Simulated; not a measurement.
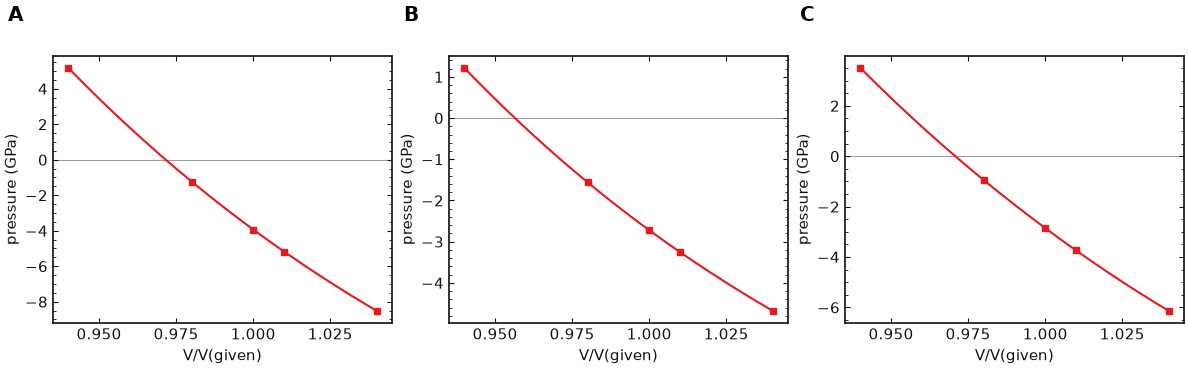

Each panel shows the pressure against V/V(given) for one of these solids: Al₂Pt, Fm-3m (No. 225), 17.2 Å³/atom; CdS, P6_3mc (No. 186), 25.0 Å³/atom; SnO, P4/nmm (No. 129), 17.5 Å³/atom.

Calculation: periodic Kohn-Sham DFT of a crystal at fixed atoms, scaled to the stated factor times the given cell; pressure positive in compression, energy less spherical unpolarised free atoms. Level: LDA.

**Which panel belongs to which solid?**

A is Al₂Pt (pressure from −8.5 GPa to 5.2 GPa); B is CdS (pressure from −4.674 GPa to 1.218 GPa); C is SnO (pressure from −6.131 GPa to 3.504 GPa).

For Al₂Pt, limits of the calculation: PAW files made with PBE; no spin-orbit coupling on heavy atoms.

For CdS, limits of the calculation: PAW files made with PBE; field gradient without spin-orbit coupling on heavy atoms; the atomic fractions, and in a volume scan the shape, are frozen while scaling, which makes layered, chain and framework solids too stiff.

For SnO, limits of the calculation: field gradient without spin-orbit coupling on heavy atoms; small gap, it may come from the mesh; the atomic fractions, and in a volume scan the shape, are frozen while scaling, which makes layered, chain and framework solids too stiff.

Cost: 15 timed runs behind this (inputs of 3 to 4 atoms) took 5.1 to 60 s of wall time each (median 14 s), on one thread of Arm Neoverse V1 or Arm Neoverse V2. Launch command: `dft run input.yaml --threads 1 --pin off --max-ram 4096MiB --backend cpu --events-out ev --progress --plain --runs-dir out`. The hosts were shared, and the program was a development build.
